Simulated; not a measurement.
Here is a crystal structure:

```cif
data_structure
_symmetry_space_group_name_H-M 'P 1'
_symmetry_Int_Tables_number 1
_cell_length_a 8.6681
_cell_length_b 6.1293
_cell_length_c 26.6726
_cell_angle_alpha 90.000
_cell_angle_beta 90.000
_cell_angle_gamma 90.000
_cell_volume 1417.08
loop_
_atom_site_label
_atom_site_type_symbol
_atom_site_fract_x
_atom_site_fract_y
_atom_site_fract_z
_atom_site_occupancy
Ga1 Ga 0.25000 0.50000 0.30338 1
Ga2 Ga 0.75000 0.50000 0.30338 1
Sb1 Sb 0.50000 0.25000 0.30338 1
Sb2 Sb 0.00000 0.25000 0.30338 1
Ga3 Ga 0.50000 0.00000 0.38463 1
Ga4 Ga 0.00000 0.00000 0.38463 1
Sb3 Sb 0.75000 0.75000 0.38463 1
Sb4 Sb 0.25000 0.75000 0.38463 1
Ga5 Ga 0.74871 0.50682 0.47072 1
Ga6 Ga 0.25024 0.50937 0.47131 1
Sb5 Sb 0.00017 0.25924 0.46557 1
Sb6 Sb 0.49900 0.25629 0.46539 1
Ga7 Ga 0.00241 0.94210 0.53150 1
Ga8 Ga 0.49902 0.95001 0.53478 1
Sb7 Sb 0.24961 0.72243 0.55906 1
Sb8 Sb 0.75172 0.72568 0.55755 1
Cl1 Cl 0.49179 0.22916 0.62164 1
C1 C 0.68917 0.22136 0.64276 1
Cl2 Cl 0.71750 0.38391 0.69662 1
H1 H 0.71630 0.05140 0.65145 1
H2 H 0.75911 0.28750 0.61210 1
```

Question: Summarise the structure in words.

Answer: Formula: Ga8Sb8H2CCl2. The cell comprises 1 formula unit: 8 Ga, 8 Sb, 2 H, 1 C, 2 Cl.

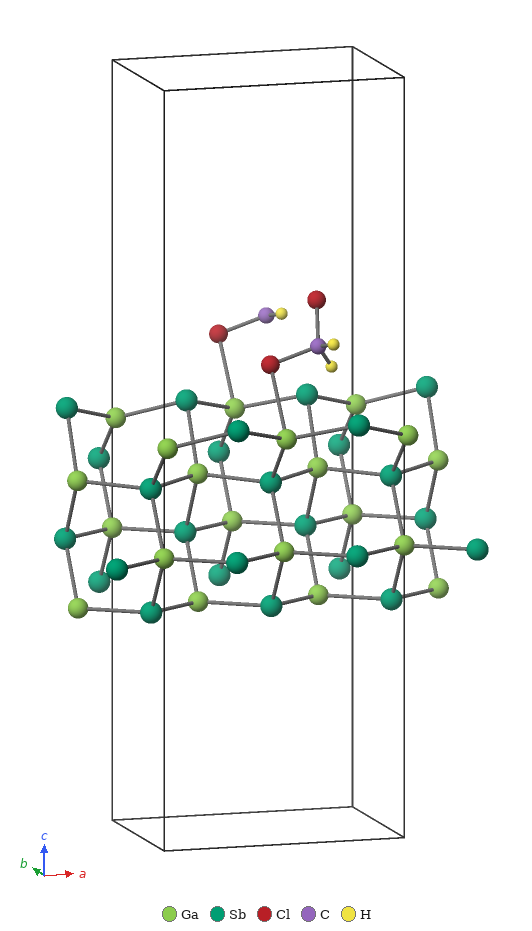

A ball-and-stick rendering, viewed slightly off an axis. The wireframe shows the simulation cell. Neighbours across the faces are drawn wherever a bond reaches them. Colours: gallium green, antimony teal, hydrogen yellow, carbon purple, chlorine red.

It goes back to a structure as deposited in the Crystallography Open Database, from which, or from its relaxed cell, a slab was cut and an adsorbate added. The atoms were relaxed in a fixed cell with DFT PBE+D3(BJ), scalar-relativistic, plane waves, PAW, but for eight held in place.

Some atoms were held in place while the others relaxed, and force components of up to 1.2 eV/Å remain on the held ones.

Timing: the PBE+D3(BJ) relaxation behind this (21 atoms in its input) took 5.6 min of wall time on 4 threads of Intel Xeon 6975P-C (Granite Rapids), with a peak memory of 3.4 GiB. Launch command: `dft run input.yaml --threads 4 --pin off --max-ram 10240MiB --backend cpu --events-out ev --progress --plain --runs-dir out`. The host was shared, and the program was a development build.
